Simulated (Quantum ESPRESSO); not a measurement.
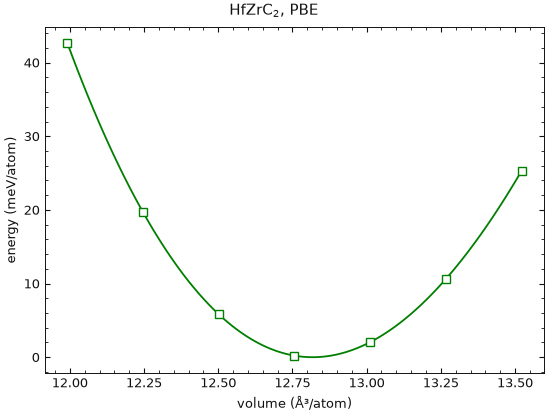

The picture above shows the energy against volume for HfZrC₂, space group P4/mmm (No. 123).

Starting cell:
```cif
data_structure
_symmetry_space_group_name_H-M 'P 1'
_symmetry_Int_Tables_number 1
_cell_length_a 3.3063
_cell_length_b 3.3063
_cell_length_c 4.6679
_cell_angle_alpha 90.000
_cell_angle_beta 90.000
_cell_angle_gamma 90.000
_cell_volume 51.03
loop_
_atom_site_label
_atom_site_type_symbol
_atom_site_fract_x
_atom_site_fract_y
_atom_site_fract_z
_atom_site_occupancy
Hf1 Hf 0.00000 0.00000 0.00000 1
Zr1 Zr 0.50000 0.50000 0.50000 1
C1 C 0.50000 0.50000 0.00000 1
C2 C 0.00000 0.00000 0.50000 1
```

Calculation (Quantum ESPRESSO 7.5): plane-wave DFT, no spin polarisation; energies at scaled volumes of the given cell, shape and fractions fixed, counted from the fit's minimum, third-order Birch-Murnaghan fit. Level: PBE.

k mesh 8×8×6; occupations Fermi–Dirac; smearing width 0.05 eV; potentials SSSP 1.3 efficiency PBE; wave cutoff 816.3 eV; density cutoff 5987 eV.

Q: How stiff is the solid, and where is its volume at rest?

A: A third-order Birch–Murnaghan fit gives V0 = 12.82 Å³/atom, B0 = 229 GPa and B′ = 4.0.

Keep in mind: the atomic fractions, and in a volume scan the shape, are frozen while scaling, which makes layered, chain and framework solids too stiff.

Time and hardware: the PBE equation of state behind this (4 atoms in its input) needed 6.7 min of wall time on one thread of Arm Neoverse V2. Command: `OMP_NUM_THREADS=1 pw.x -in pw.in > pw.out`. The host was shared with other jobs, which can slow a run.
